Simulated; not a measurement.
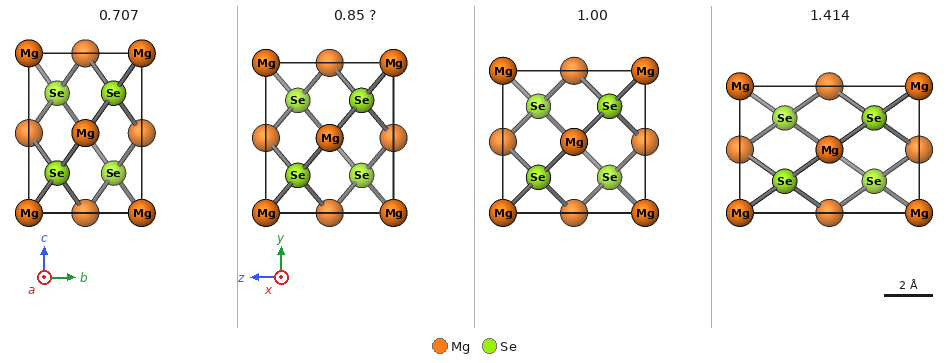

Crystalline MgSe (F-43m): the ratio of the cell's length along z to its lengths across, counted as 1 for the reference, is changed at fixed volume (a tetragonal or Bain path), with the atoms kept at their fractional coordinates. x, y and z are the Cartesian axes of the input. A ball-and-stick model of the conventional cell (4 times the calculation's cell), seen along the a axis. Lengths and directions refer to the drawn axes.

Computed with DFT PBE, scalar-relativistic, plane waves, PAW. (plane-wave cutoff 420 eV; k-point mesh 8 × 8 × 8; occupations gaussian; smearing width 0.05 eV; no spin polarisation). Energies (free energies at the smearing named) are counted from the cell as listed in its source, which wasn't relaxed.

```tsv
axial ratio over its reference value	energy change (meV/atom)
0.707	64.5
0.780	35.4
0.850	?
1.000	0.0
1.200	46.1
1.414	225.7
```

Estimate the missing energy from the other rows, and compare with the calculation.

A straight line between the two neighbours gives 24.1 meV/atom. A cubic through the four nearest rows (0.707, 0.780, 1.000, 1.200) gives, with Lagrange weights, (−0.3485)(64.5) + (1.1130)(35.4) + (0.2718)(0.0) + (−0.0363)(46.1) = 15.2 meV/atom. The calculation gives 17.3 meV/atom, so the cubic is 2.1 meV/atom too low and the straight line 6.8 meV/atom too high, as the curve bends upwards here.

The whole profile:

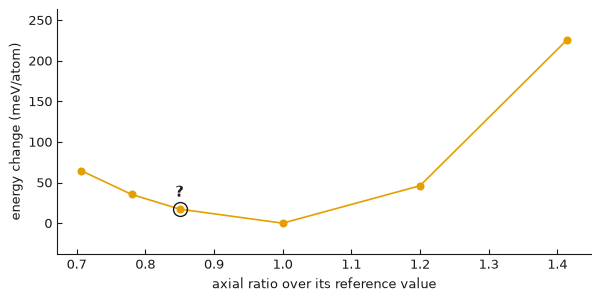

Timing: 6 of the runs behind this (PBE single point; inputs of 2 atoms) took 2.2 to 4.5 s of wall time each (median 3.8 s), on one thread (processor not recorded). The program was a development build.
